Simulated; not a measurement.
```xyz
4
Lattice="5.2526 0.0000 0.0000 0.0000 -5.2526 0.0000 0.0000 0.0000 -3.3059" Properties=species:S:1:pos:R:3 pbc="T T T"
Sb    2.6263   -2.6263   -1.6529
Sb    0.0000    0.0000    0.0000
Ga    0.0000   -2.6263   -2.4794
Ga    2.6263    0.0000   -0.8265
```

Space group I-4m2; a cell that goes back to a database of computed crystals (as listed there, or changed since), not necessarily the ambient phase.

Theory: Kohn-Sham DFT of a periodic cell, HSEsol, built-in PAW.

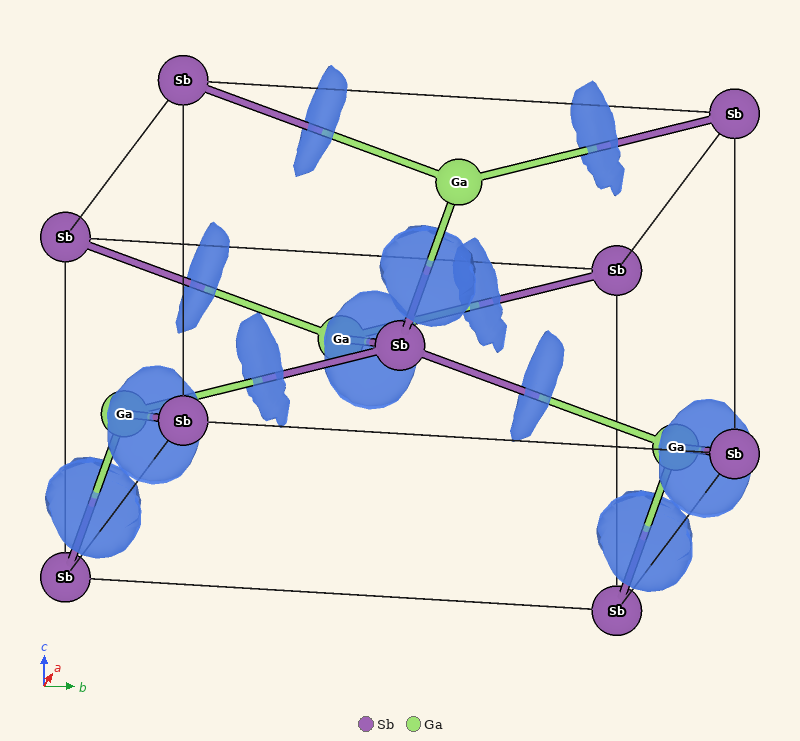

GaSb. Isosurface of the electron localisation function at 0.6 (blue), seen at an oblique angle. Core shells and regions of very low density are left out. Sticks mark near contacts.

Core electrons are frozen (PAW), and the valence fields are smoothed inside the atomic spheres.

**What do the ELF domains correspond to?**

The surface consists of eight regions between bonded Ga–Sb atoms, counted in one cell of 4 atoms. Regions shared between cells count once. Profiles from the grid: Ga–Sb (2.75 Å): the ELF peaks at about 0.65 between the atoms.

**Metal or insulator at this level of theory?**

It is gapless in this calculation (a metal or semimetal).

Cost: a run of the HSEsol cell relaxation behind this (2 atoms in its input) took 6.9 min on 2 threads of Intel Xeon Platinum 8259CL (Skylake/Cascade Lake), with a peak memory of 1.3 GiB. Command: `dft run input.yaml --threads 2 --pin off --max-ram 5632MiB --backend cpu --events-out ev --progress --plain --runs-dir out`. The host was shared, so the time is rough. The program was a development build.
